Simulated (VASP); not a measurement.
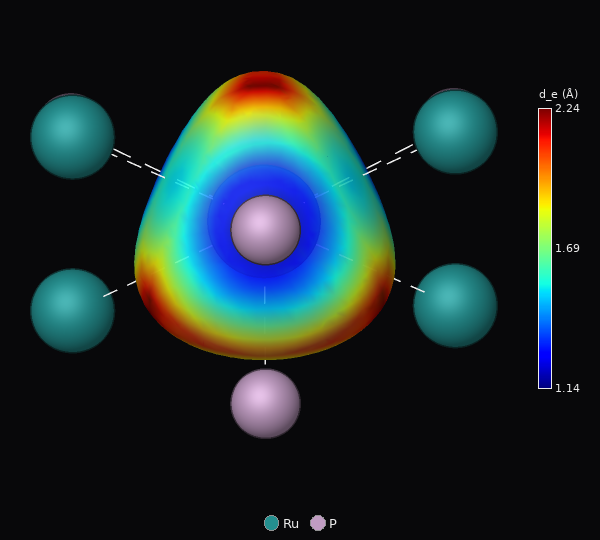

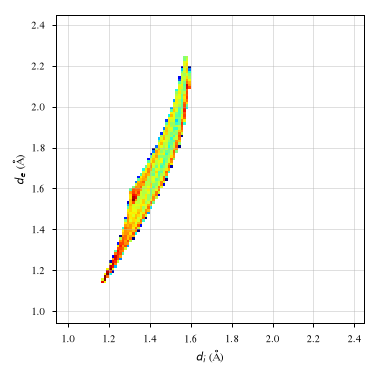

Hirshfeld surface computed for one Ru atom in BaP₂Ru₂ (I4/mmm, No. 139), coloured by d_e. Dashed lines lead to the closest neighbours outside. The second picture is its fingerprint plot, coloured by area on a logarithmic scale (blue little, red much).

The surface is where the fragment's share of the procrystal density (the sum of the densities of spherically averaged neutral Hartree-Fock atoms) equals one half. d_i and d_e are the distances from the surface to the nearest nucleus inside and outside. From Rb on the atoms have core potentials, so only their outer electrons count.

Source of the atomic positions: a cell listed in the Materials Project, as set up for an electronic-structure calculation.

Space group I4/mmm (No. 139). a = 4.037 Å, b = 4.037 Å, c = 12.309 Å, α = 90.00°, β = 90.00°, γ = 90.00°
```tsv
atom	site	symmetry	x	y	z
Ba	2a	4/mmm	0.0000	0.0000	0.0000
Ru	4d	-4m2	0.5000	0.0000	0.2500
P	4e	4mm	0.0000	0.0000	0.3418
```

Q: What is the shortest distance from the fragment to an atom outside it?

A: Ru–P, 2.31 Å.

Q: How is the surface shared among contacts (nearest atom inside ··· nearest atom outside)?

A: Ru···P 82 %, Ru···Ru 15 %, Ru···Ba 3.0 %. The surface faces 8 neighbours with more than 2 % of its area each: 4 Ru + 4 P.

Q: Give the size and shape of the surface.

A: It encloses about 11.0 Å³, has an area of about 25 Å² and a globularity of 0.97 (1 for a sphere).

Q: Where does the fingerprint reach closest to the origin?

A: The smallest d_i + d_e is about 2.3 Å, which belongs to the shortest contact, Ru···P at 2.31 Å; d_e runs from 1.14 to 2.24 Å.

Run time: the PBE single point behind this (5 atoms in its input) took 11 min of wall time on one MPI rank of AMD EPYC 7R43 (Zen 3). Launch command: `mpirun -np 1 vasp_std > vasp.out`. The host was shared with other jobs.
